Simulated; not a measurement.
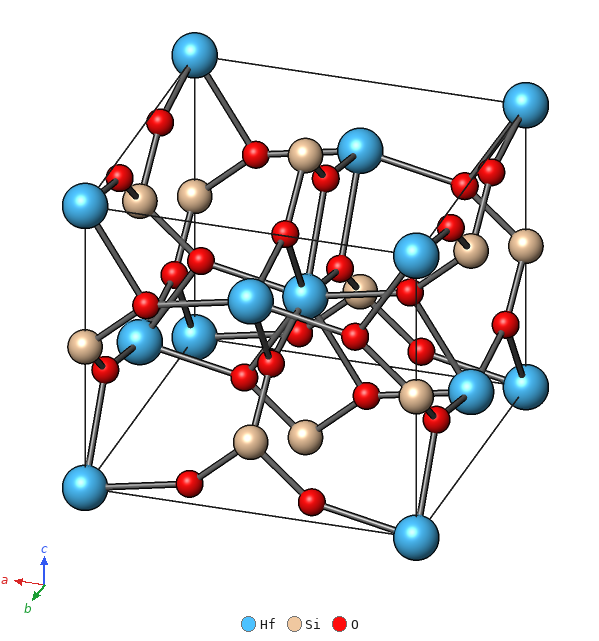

The figure gives a ball-and-stick picture of the atoms, viewed from a general direction. Lines trace the edges of the conventional unit cell.

The material is HfSiO4. The symmetry is that of I4_1/amd (No. 141), on a body-centred tetragonal lattice. One cell contains 4 Hf, 4 Si, 16 O, 24 atoms in all. The neighbours of Hf are eight O. The neighbours of Si are four O in a distorted tetrahedral arrangement. About every O there are two Hf and one Si. Some metal-metal contacts may not be counted. The bonds build a three-dimensional framework.

It goes back to a structure as deposited in the Crystallography Open Database. Earlier steps of the study may have refined or changed the cell and positions. It was run through an electronic-structure code as a DFT input.

At this level of theory the cell isn't at rest (compressed, at 6 GPa), so its distances can differ from those at equilibrium, the more so the softer the solid.

The PBE band structure behind this (12 atoms in its input) took 11 s on 4 threads of Arm Neoverse V1, with a peak memory of 0.67 GiB. The host was shared, so the time is rough. The program was a development build.
